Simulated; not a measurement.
System: YSi₂Ni₂, space group I4/mmm (No. 139).

Starting cell:
```xyz
5
Lattice="-1.9795 1.9795 4.7750 1.9795 -1.9795 4.7750 1.9795 1.9795 -4.7750" Properties=species:S:1:pos:R:3 pbc="T T T"
Y     0.0000    0.0000    0.0000
Si    0.0000    0.0000    3.5335
Si    0.0000    0.0000    6.0165
Ni    0.0000    1.9795    2.3875
Ni    1.9795    0.0000    2.3875
```

Calculation: volume and cell lengths of one structure relaxed by several density functionals; plane waves with PAW datasets, Γ-centred k mesh. All runs: no spin polarisation.

| setting | value |
| --- | --- |
| occupations | Gaussian |
| smearing width | 0.1 eV |

The space group named is that of the starting cell.

Predict the volume by functional. The cases: PBEsol; PBE; PBE+D3(BJ).

PBE+D3(BJ) gives 14.539 Å³/atom, PBEsol 14.551 Å³/atom and PBE 15.050 Å³/atom.

```tsv
functional	volume (Å³/atom)
PBEsol	14.551
PBE	15.050
PBE+D3(BJ)	14.539
```

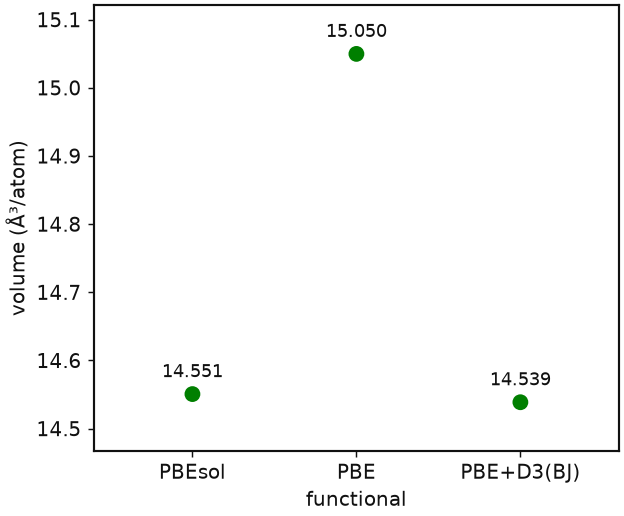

Note: no spin polarisation, a magnetic state may lie lower.

Wall times with 5 atoms in the input, where recorded: PBEsol cell relaxation, 3 min; PBE+D3(BJ) cell relaxation, 3.1 min; PBE cell relaxation, 3.6 min. They ran on one thread of Arm Neoverse V1. This isn't a like-for-like benchmark. The hosts were shared with other jobs. The program was a development build.
